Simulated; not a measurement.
System: diamond-type Ge, space group Fd-3m (No. 227), 2 atoms in the primitive cell. Cell and atoms are relaxed at each pressure; at 0 GPa, cubic a = 5.762 Å. Method: PBE, built-in PAW, no spin polarisation, no spin-orbit coupling, 8×8×8 k mesh, 420 eV cutoff, Fermi-Dirac smearing of 0.05 eV.

At 0 GPa the lowest conduction levels at the points plotted lie −0.46 eV (Γ), 0.02 eV (L), 0.82 eV (X) and 1.19 eV (K) above the valence top at Γ.

How does each level move from 0 GPa to 10 GPa?

Answer. Γ rises by 1.16 eV, L rises by 0.39 eV, X falls by 0.17 eV and K falls by 0.09 eV. Straight lines through the points have slopes of +115 at Γ, +38 at L, −17 at X and −9 at K (meV per GPa). The points bend away from straight lines by up to 0.04 eV, so these are means over the range. Going by straight lines between the points, the lowest is the one at Γ up to about 5.6 GPa and the one at L beyond. With the valence top at Γ, the lowest of these transitions turns from direct to indirect near 5.6 GPa.

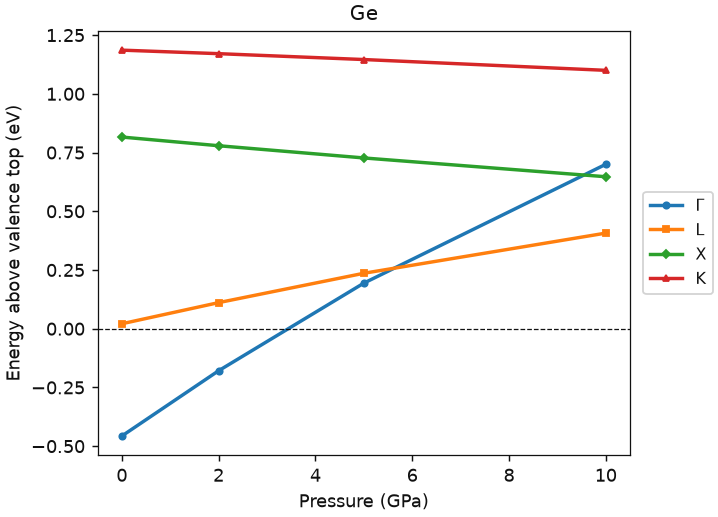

Lowest conduction level at each named k point, counted from the valence-band top at Γ. A negative value at Γ means that the s-like level, then filled, lies under the p-like triplet: the bands are inverted and there is no gap.

| pressure | Γ (eV) | L (eV) | X (eV) | K (eV) | volume (Å³/atom) |
| --- | --- | --- | --- | --- | --- |
| 0 GPa | −0.46 | 0.02 | 0.82 | 1.19 | 23.91 |
| 2 GPa | −0.18 | 0.11 | 0.78 | 1.17 | 23.17 |
| 5 GPa | 0.19 | 0.24 | 0.73 | 1.15 | 22.24 |
| 10 GPa | 0.70 | 0.41 | 0.65 | 1.10 | 21.07 |

Spin-orbit coupling is left out, which matters for Ge. Measured Ge has an indirect gap, with the conduction bottom at L. LDA, GGA and most meta-GGA functionals understate gaps. Measured Ge has a positive gap at its own volume; this functional understates it.

Cost: 4 timed runs behind this (PBE cell relaxation; inputs of 2 atoms) took 3.3 to 4.4 s of wall time each, on 2 threads of Arm Neoverse V1. Launch command: `dft run input.yaml --threads 2 --pin off --max-ram 5632MiB --backend cpu --events-out ev --progress --plain --runs-dir out`. The hosts were shared, so the times are rough. The program was a development build.
